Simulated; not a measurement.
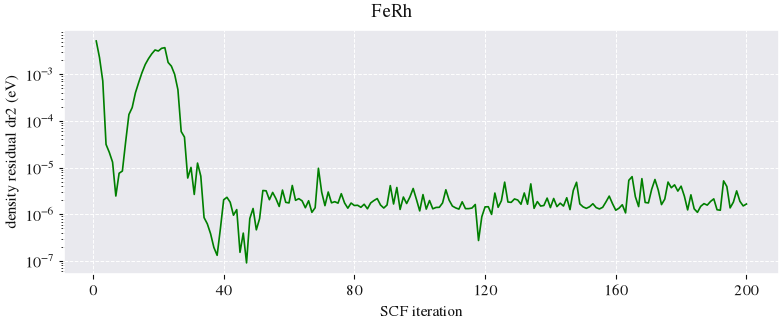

Convergence history. SCF iterations of a calculation: density residual dr2. The run: FeRh (Pm-3m, 4 atoms in the cell), by DFT, PAW plane waves, PBEsol+U, spin-orbit; cutoff 420 eV, 7×7×7 k-mesh, cold smearing of 0.0156 eV. The run starts from the density of an earlier run.

It did not converge: it stopped after 200 iterations. After 2 sharp jumps up on the way, the residual stalls around 2 × 10⁻⁶ from about step 119 on. The program keeps the magnetisation out of the quasi-Newton mixer until iteration 29 and then restarts the mixer with it. From the first spectrum the program read the system as a metal and chose the Kerker preconditioner. The residual starts near 5 × 10⁻³ and ends near 2 × 10⁻⁶ eV.

The run behind this (4 atoms in its input) lasted 10 min of wall time on 2 threads (processor not recorded). The program was a development build.
